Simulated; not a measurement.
**Geometry relaxation, with input and output: WN2**

- system: WN2 (R-3m, 3 atoms in the cell)
- method: DFT PBEsol, scalar-relativistic, plane waves, PAW, no spin polarisation

The structure derives from an entry of the Crystallography Open Database. Figures and captions count atoms from 1; the log counts them from 0 in places.

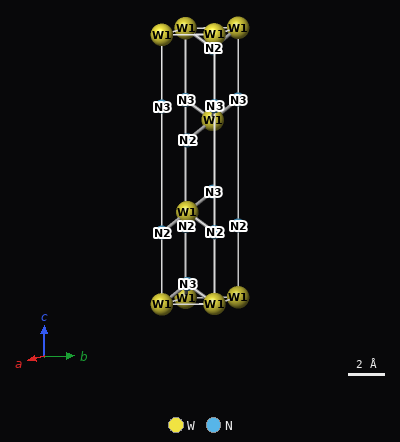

*The structure as given in the input (ball-and-stick view of the cell 3 times as large as that of the calculation, set on its symmetry axes, seen at an oblique angle; atoms are numbered from 1 in the order of the input). An atom can appear more than once, as a periodic image.*

Near neighbours in the periodic cell (some may lie outside the picture): W has 6 N at 2.01 Å; N has 3 W at 2.01 Å.

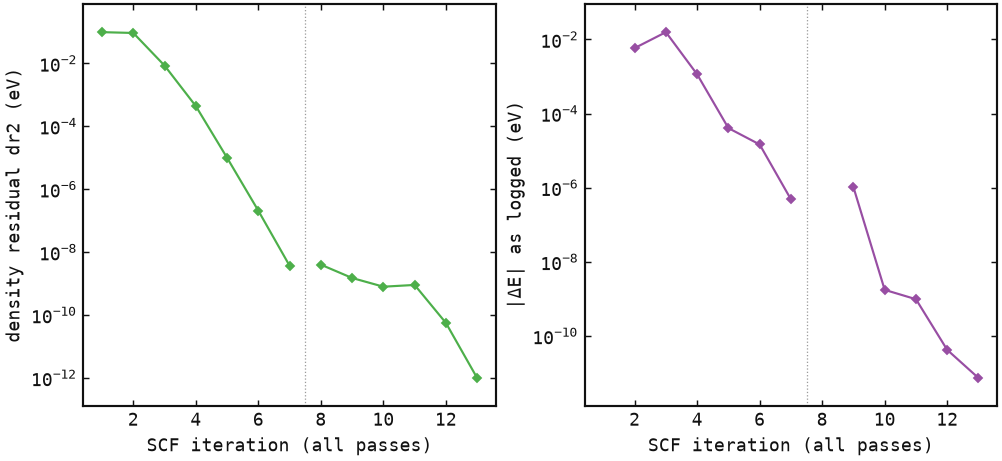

*Convergence of the self-consistent field: density residual dr2 and size of the energy change against the SCF iteration. The dotted lines part the SCF passes of the relaxation: geometry steps, rejected trials and re-solves on a re-selected basis.*

The passes take 7 and 6 iterations.

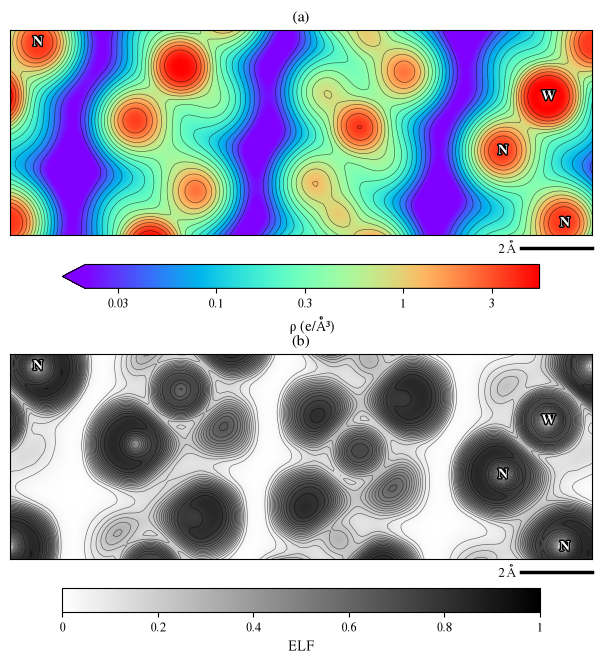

*(a) valence electron density; (b) ELF on the (111) plane of the conventional cell.*

Atoms in the plane: W and N. W–N (2.01 Å): ρ at the midpoint is about 0.95 e/Å³; the ELF peaks at about 0.80 in the valence shell of N, 0.6 Å from its nucleus, and drops to about 0.25 between the two atoms. Away from the nuclei the density in this plane falls to 0.007 e/Å³ at its lowest. The strong features right at W lie inside the PAW spheres (semicore, d or f shells) and say nothing about bonding. In a PAW calculation such maps are meaningful between the atoms, not at the nuclei.

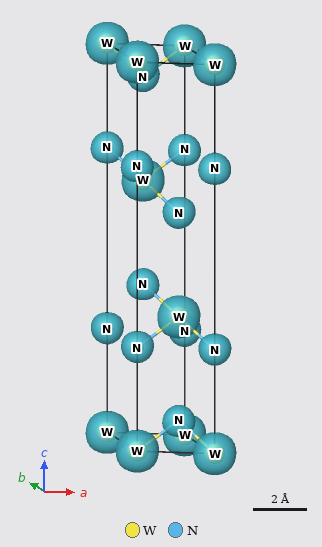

*Isosurface of the valence electron density at 1.5 e/Å³ (cyan), seen slightly off an axis. Sticks mark near contacts. The outline is the cell set on symmetry axes.*

At this value the density breaks into separate islands; it holds about 55 % of the electrons treated as valence (semicore included). It is pinched off along the W–N (2.01 Å) contacts. On the grid the lowest density along these lines, outside the cores, is 0.91 e/Å³ (W–N, 2.01 Å).

These pictures come from the run below.

### The input
```yaml
crystal:
  lattice:
    - [1.4959932724, 0.8637121186, 5.1554866372]
    - [-1.4959932724, 0.8637121186, 5.1554866372]
    - [0.0, -1.727424237, 5.1554866372]
  atoms:
    - { symbol: W, position: [0.0, 0.0, 0.0] }
    - { symbol: "N", position: [0.2662838643, 0.2662838643, 0.2662838643] }
    - { symbol: "N", position: [0.7337161357, 0.7337161357, 0.7337161357] }
basis:
  ecutwfc: 420
kpoints:
  mp_grid: { grid: [15, 15, 15] }
hamiltonian:
  xc: pbesol
scf:
  occupations: { method: gaussian, width: 0.01 }
output:
  forces: true
  stress: true
  eigenvalues: true
  write_density: true
  write_potential: true
  elf: true
  volumetric_format: npy
relax:
  adjacent_minimum: "off"
  f_tol: 0.005
  max_steps: 80
  cell: { stress_tol: 0.05 }
```

Command:
```bash
dft run input.yaml --threads 4 --pin off --max-ram 9216MiB --backend cpu --events-out ev --progress --plain --runs-dir out
```

### Output
```
basis.fft_grid_basis auto: the FFT boxes are laid along the combinations [[1, -1, 0], [0, 1, 0], [0, -1, 1]] of the cell's own vectors, 2.992, 5.437 and 2.992 Å long. The dense box has 20×40×20 points. Along the cell's own vectors, as sized, it would have 40×40×40, 4.00 times as many. Of the 12 symmetry operations that the crystal satisfies within crystal.symmetry.tolerance (time reversal apart; of a slab, those that keep its plane) the dense box along the cell's own vectors carries 12, and the one as laid loses 8 of those. basis.fft_grid_basis: typed keeps the cell's own vectors: state it where this run's energies or levels are differenced outside the engine with another run's, or held beside a run that keeps those vectors. Those combinations have planes normal to reciprocal vector 3, as the cell's own vectors have. Each planar average written beside output.write_density, output.write_potential has a row for each plane of the box: 20. The volumetric files lie along those combinations, not along the cell's own vectors: a cube or XSF file states them, and fields.json those of NumPy files.
Engine: dft, aarch64-unknown-linux-gnu
Pseudopotentials: kind: paw
Pseudopotential: W, paw, valence charge 14, recommended cutoff 420 eV (normal), W.paw
Pseudopotential: N, paw, valence charge 5, recommended cutoff 420 eV (normal), N.paw
Functional definition: PBEsol
  exchange = pbesol_x
  correlation = pbesol_c
Crystal: 3 atoms, lattice volume = 39.969 Å³
Basis set: ecut = 420 eV, 767 PW (Γ), FFT grids on a1−a2, a2, −a2+a3, exchange–correlation on 40×80×40 points (8 copies of the dense FFT grid, shifted against one another)
Bands: 16, of which v1, the nominal top of the filled ones, is band 12 counted from 1 (11 counted from 0)
Symmetry: 12 space group operations
Space group: R-3m (ITA 166), of the structure as read, at distance tolerance 3.4e-5 Å
k-points: 344 of 3375
Non-local potential: W, projectors of the file, l = 0: 3, l = 1: 2, l = 2: 2, l = 3: 1
Non-local potential: N, projectors of the file, l = 0: 2, l = 1: 2, l = 2: 1
PAW form: soft (Blöchl's): semilocal exchange-correlation on the pseudo side does not see the compensation charge
PAW frozen core: W, regenerated for the run's functional, and the local potential with it (the file was generated under x = pbe(κ = 0.804, μ = 0.2195149727645171), c = pbe(β = 0.06672455060314922))
PAW frozen core: N, regenerated for the run's functional, and the local potential with it (the file was generated under x = pbe(κ = 0.804, μ = 0.2195149727645171), c = pbe(β = 0.06672455060314922))
PAW one-centre angular grid: W, 590 points (default); XC on 64 Gauss nodes
PAW one-centre angular grid: N, 110 points (default); XC on 64 Gauss nodes
Initial density: superposition of atomic densities (neutral atoms: chi_scale 0, normalization atom), corrected by the library's trained network
Initial wavefunctions: pseudopotential atomic-orbital guess
Functional: x = pbesol(κ = 0.804, μ = 0.12345679012345678), c = pbesol(β = 0.046)
SCF iter   1: F=—  HF=-11013.417647 eV  |F-HF|=—  |Δ(HF+E_count)|=         —  Δρ=1.72e-2  dr2=9.76e-2  ethr=1.77e-3  ⟨swp⟩=6.4  Hψ=31959  notcnv=0
preconditioner: auto → none  [insulator: Δε(μ)=0.065 eV  Ē_g=9.784 eV  σ=0.010 eV  W_gap=1.00  n_scr=10 (ndim 8)  ℏωp=23.5 eV  f_vac=0.162  D(μ)=0.00/eV (n_scr^D=0)  ε∞_Penn≈6.8]
SCF iter   2: F=—  HF=-11013.411822 eV  |F-HF|=—  |Δ(HF+E_count)|=   5.83e-3  Δρ=1.32e-2  dr2=9.20e-2  ethr=4.07e-4  ⟨swp⟩=2.2  Hψ=11935  notcnv=0
SCF iter   3: F=—  HF=-11013.396149 eV  |F-HF|=—  |Δ(HF+E_count)|=   1.57e-2  Δρ=4.89e-3  dr2=8.44e-3  ethr=3.83e-4  ⟨swp⟩=2.0  Hψ=8985  notcnv=0
SCF iter   4: F=—  HF=-11013.395012 eV  |F-HF|=—  |Δ(HF+E_count)|=   1.14e-3  Δρ=1.57e-3  dr2=4.35e-4  ethr=3.52e-5  ⟨swp⟩=2.2  Hψ=8763  notcnv=0
SCF iter   5: F=—  HF=-11013.395053 eV  |F-HF|=—  |Δ(HF+E_count)|=   4.04e-5  Δρ=2.79e-4  dr2=9.88e-6  ethr=1.81e-6  ⟨swp⟩=2.1  Hψ=9009  notcnv=0
SCF iter   6: F=—  HF=-11013.395067 eV  |F-HF|=—  |Δ(HF+E_count)|=   1.46e-5  Δρ=3.27e-5  dr2=2.05e-7  ethr=4.12e-8  ⟨swp⟩=2.1  Hψ=8276  notcnv=0
SCF iter   7: F=-11013.395068 eV  HF=-11013.395068 eV  |F-HF|=6.80e-9  |Δ(HF+E_count)|=   4.83e-7  Δρ=3.86e-6  dr2=3.65e-9  ethr=4.17e-10  ⟨swp⟩=12.8  Hψ=46163  notcnv=0
SCF 1 converged in 7 iterations: F = -11013.395068 eV  dr2 = 3.65e-9
  greatest PAW one-centre occupation: 1.000 electrons in one spin orbital (limit 2), on the W atom at site 0 (counted from 0), in its partial waves of l = 0
relax step   1: F+E_penalty+E_count = -11013.39506771 eV  Δ(F+E_penalty+E_count) = +0.000e0 eV  max|allowed force component| = 3.907e-3 eV/Å  Δτ_max = 0.0000 Å  P = -0.022 GPa  Ω = 39.969 Å³  (7 SCF iters, dr2 threshold 1.00e-7 eV, accepted)
Initial density: handed on by an earlier stage of this run
Initial wavefunctions: pseudopotential atomic-orbital guess (no wavefunctions were taken with the density)
iter 1 solved again at ethr=2.02e-7 eV; its pass at ethr=3.10e-3 eV (dr2=4.86e-5 eV) is discarded
SCF iter   1: F=—  HF=-11013.395067 eV  |F-HF|=—  |Δ(HF+E_count)|=         —  Δρ=3.69e-6  dr2=3.95e-9  ethr=2.02e-7  ⟨swp⟩=3.9  Hψ=48937  notcnv=0
eigensolver tolerance schedule: the retry pair's looser diagonalisation over-reported the residual by 12289.22 of it (diagonalisation noise at 4.07 of the residual, at the tolerance the schedule requests for it); recorded, not acted on — ethr = c·dr2/N_el stays at c = 1.0e-1
preconditioner: auto → none  [insulator: Δε(μ)=0.182 eV  Ē_g=9.832 eV  σ=0.010 eV  W_gap=1.00  n_scr=10 (ndim 8)  ℏωp=23.5 eV  f_vac=0.157  D(μ)=0.00/eV (n_scr^D=0)  ε∞_Penn≈6.7]
SCF iter   2: F=—  HF=-11013.395068 eV  |F-HF|=—  |Δ(HF+E_count)|=   1.03e-6  Δρ=2.31e-6  dr2=1.49e-9  ethr=1.65e-11  ⟨swp⟩=4.0  Hψ=14696  notcnv=0
SCF iter   3: F=—  HF=-11013.395068 eV  |F-HF|=—  |Δ(HF+E_count)|=   1.74e-9  Δρ=1.48e-6  dr2=7.87e-10  ethr=6.20e-12  ⟨swp⟩=2.0  Hψ=7590  notcnv=0
SCF iter   4: F=—  HF=-11013.395068 eV  |F-HF|=—  |Δ(HF+E_count)|=  9.73e-10  Δρ=1.37e-6  dr2=8.95e-10  ethr=3.28e-12  ⟨swp⟩=2.0  Hψ=8244  notcnv=0
SCF iter   5: F=—  HF=-11013.395068 eV  |F-HF|=—  |Δ(HF+E_count)|=  4.18e-11  Δρ=3.74e-7  dr2=5.56e-11  ethr=3.28e-12  ⟨swp⟩=2.4  Hψ=7502  notcnv=0
SCF iter   6: F=-11013.395068 eV  HF=-11013.395068 eV  |F-HF|=1.82e-12  |Δ(HF+E_count)|=  7.28e-12  Δρ=5.65e-8  dr2=9.85e-13  ethr=1.00e-12  ⟨swp⟩=7.6  Hψ=27344  notcnv=0
SCF 2 converged in 6 iterations: F = -11013.395068 eV  dr2 = 9.85e-13
relax step   2: F+E_penalty+E_count = -11013.39506771 eV  Δ(F+E_penalty+E_count) = -1.910e-9 eV  max|allowed force component| = 3.884e-3 eV/Å  Δτ_max = 0.0000 Å  P = -0.022 GPa  Ω = 39.969 Å³  stress off target by 4.38e-2 GPa  SCF on the basis re-selected at this cell (its energy is not comparable with the rows above)  (6 SCF iters)
basis re-selected at this cell: Δ(F+E_penalty+E_count) = -1.910e-9 eV, ΔP = +0.000 GPa vs the last step (what re-selecting the basis moved, of the pressure what is left beyond the Pulay correction that the steps carried, after the strain that the cell walked since its last selection, with what the two solves' SCF thresholds leave and, on support functions, any second-order correction that the steps lacked; it is no measure of the basis error at this ecutwfc). This SCF's stress stands 4.38e-2 GPa from its target on what of the cell is left free (relax.cell.stress_tol is 5.00e-2 GPa) and its largest allowed force component is 3.88e-3 eV/Å (relax.f_tol is 5.00e-3 eV/Å): within both
SCF converged after 6 iterations
Free energy (F): -11013.395068 eV
Harris-Foulkes:  -11013.395068 eV  (|F-HF|=1.82e-12)
Internal energy: -11013.395068 eV  (E = F + TS)
E sigma→0 (E₀):  -11013.395068 eV
Fermi energy:    9.969601 eV
--- Per-component energies (eV) ---
  E_band       = -249.263030
  E_kinetic    = 707.061313
  E_local      = -2075.330688  (includes V_loc(G=0)·N_el)
  E_nonlocal   = 92.632947
  E_hartree    = 788.990731
  E_xc         = -382.471681
  E_vxc        = -388.090680  (∫ρ·V_xc dr)
  E_paw        = -8679.414233  (= ΣΔE_a)
  E_vpaw       = -163.517455  (= ΣTr[D̂ρ^β])
  E_aug_tail   = 0.000086  (compensation charges beyond the density's cutoff)
  E_ewald      = -1465.141532
  E_core_change = 0.277990  (= ΣΔE_core)
  E_smearing   = -0.000000  (= −TS)
  E_closure    = 0.000000  (closes the sum)
  Σ components = -11013.395068   (vs F -11013.395068, Δ=0.00e0)
--- Forces (eV/Å), atoms counted from 1 ---
  atom   1  W     -0.00000000     0.00000000     0.00000000
  atom   2  N      0.00000000    -0.00000000    -0.00388360
  atom   3  N      0.00000000     0.00000000     0.00388360
  max |Σ_I F_I| component: 4.34e-19 eV/Å
--- Stress (GPa, compression-positive) ---
       -0.043781       0.000000       0.000000
        0.000000      -0.043781       0.000000
       -0.000000       0.000000       0.020817
  P = ⅓ Tr σ = -0.0222 GPa (-0.222 kbar)
--- Band table (eV; the first three rows and the last of 344) ---
  k-point 0: bands = ["-65.2062", "-29.4140", "-29.2137", "-29.2137", "-6.5644", "-2.8265", "3.7037", "3.8751", "3.8751", "9.1811", "9.6624", "9.6624", "10.0607", "10.0607", "13.2415", "17.0855"]
  k-point 1: bands = ["-65.2043", "-29.4086", "-29.2456", "-29.2206", "-6.4530", "-2.9228", "3.7892", "3.9117", "3.9596", "8.8518", "9.0933", "9.3342", "10.5702", "10.6661", "13.2647", "17.2588"]
  k-point 2: bands = ["-65.1991", "-29.3937", "-29.3349", "-29.2401", "-6.1360", "-3.1771", "3.8850", "4.1729", "4.1949", "7.8084", "8.4656", "9.5409", "10.9796", "11.3932", "13.3266", "16.9490"]
  k-point 343: bands = ["-65.2043", "-29.4089", "-29.2456", "-29.2206", "-6.3853", "-3.0958", "3.8590", "3.9676", "4.4530", "8.1908", "8.9151", "9.0771", "10.5119", "10.6575", "13.5499", "17.5663"]
--- Relaxed structure (1 steps of the walk, 1 accepted, 1 SCFs on fresh bases) ---
  F+E_penalty+E_count = -11013.39506771 eV   max|allowed force component| = 3.884e-3 eV/Å   (the final SCF, on the basis selected at the relaxed cell)
  cell:  # Å, volume = 39.9687 Å³
    - [1.4959932724063427, 0.8637121185630047, 5.155486637194416]
    - [-1.4959932724063427, 0.8637121185630047, 5.155486637194416]
    - [0.0, -1.7274242370260093, 5.155486637211169]
  atoms:
    - { symbol: W, position: [0.0, 0.0, 0.0] }
    - { symbol: N, position: [0.2662838643, 0.2662838643, 0.2662838643] }
    - { symbol: N, position: [0.7337161357, 0.7337161357, 0.7337161357000002] }
```

### Trajectory as extended XYZ (Å, eV, eV/Å), 2 frames, from step=1 to step=2
```
3
Lattice="1.4960 0.8637 5.1555 -1.4960 0.8637 5.1555 0.0000 -1.7274 5.1555" Properties=species:S:1:pos:R:3:forces:R:3 step=1 energy=-11013.39507 pressure_GPa=-0.02
W     0.0000    0.0000    0.0000    0.0000   0.0000   0.0000
N     0.0000    0.0000    4.1185    0.0000   0.0000  -0.0039
N     0.0000    0.0000   11.3480    0.0000   0.0000   0.0039
3
Lattice="1.4960 0.8637 5.1555 -1.4960 0.8637 5.1555 0.0000 -1.7274 5.1555" Properties=species:S:1:pos:R:3:forces:R:3 step=2 energy=-11013.39507 pressure_GPa=-0.02
W     0.0000    0.0000    0.0000    0.0000   0.0000   0.0000
N     0.0000    0.0000    4.1185    0.0000   0.0000  -0.0039
N     0.0000    0.0000   11.3480    0.0000   0.0000   0.0039
```

### Summary

| quantity | value |
| --- | --- |
| outcome | converged |
| space group (tolerance 0.01 Å) | R-3m (166) |
| electrons treated | 24 |
| free energy | −11013.3951 eV |
| Fermi energy | 9.970 eV |
| gap on the k-point mesh | 0.18 eV |
| pressure | −0.02 GPa |
| final volume | 39.97 Å³ |
| largest force (length of the vector) at the end | 0.004 eV/Å |
| final cell | a = 5.437 Å, b = 5.437 Å, c = 5.437 Å, α = 31.94°, β = 31.94°, γ = 31.94° |
| hardware | 4 threads of Arm Neoverse V1, 24 GiB of memory available, shared host |
| wall time | 8.6 s (CPU time 33 s) |
| peak memory | 0.5 GiB |

Spin–orbit coupling is left out, which matters for W.
